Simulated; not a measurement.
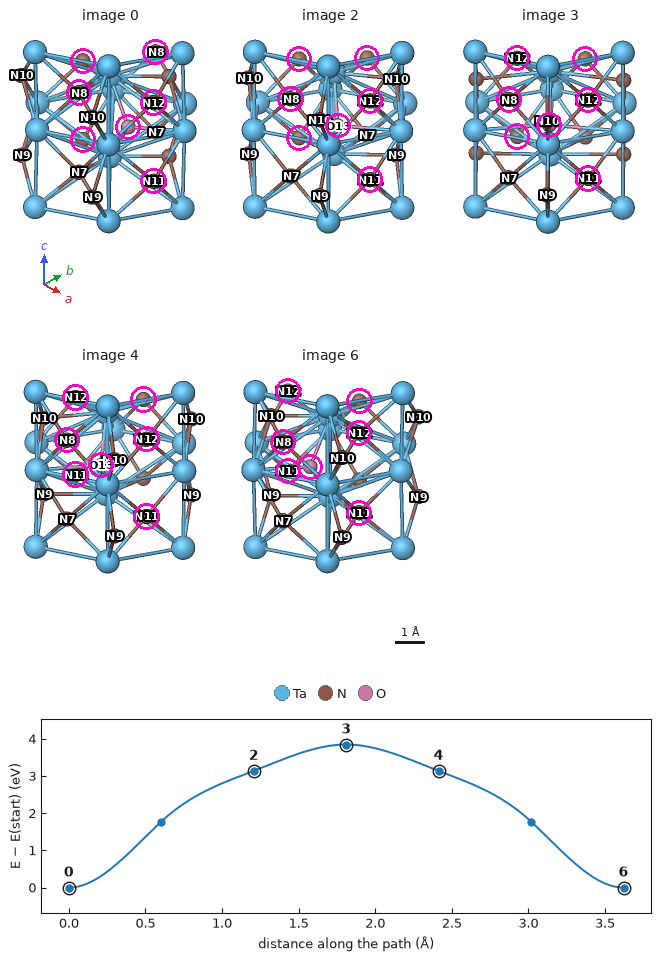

A nudged-elastic-band calculation for a defect cell of composition Ta₆N₆O (13 atoms in the cell). Images are numbered from 0 (start) to 6 (end). The picture is a ball-and-stick view of the atoms within 4.3 Å of the middle of the path, seen from a free direction. The atoms that move most are ringed. Bonds to atoms that aren't drawn are left out.

The calculation used DFT PBE, scalar-relativistic, plane waves, PAW. Settings: plane-wave cutoff 420 eV; k-point mesh 5 × 5 × 4; Gaussian smearing 0.1 eV; 5 movable images; climbing image.

**What happens along the path, and what is the barrier?**

The barrier is about 3.85 eV in both directions, with image 3 at the top; the ends have the same energy. The O atom travels furthest, 1.36 Å from end to end, along [−1 −1 0], on a path that bends up to 0.21 Å away from the straight line. It doesn't move alone: N (1.14 Å), N (1.14 Å), N (1.05 Å), N (1.05 Å) move with it. The band is converged.

Limits of the set-up: the periodic images lie only 5.3 Å apart, so the values are limited by the cell's size.

The run took 11 min on 4 threads of Intel(R) Xeon(R) Platinum 8259CL CPU @ 2.50GHz (Skylake/Cascade Lake) (shared host), peak memory 1.9 GiB.
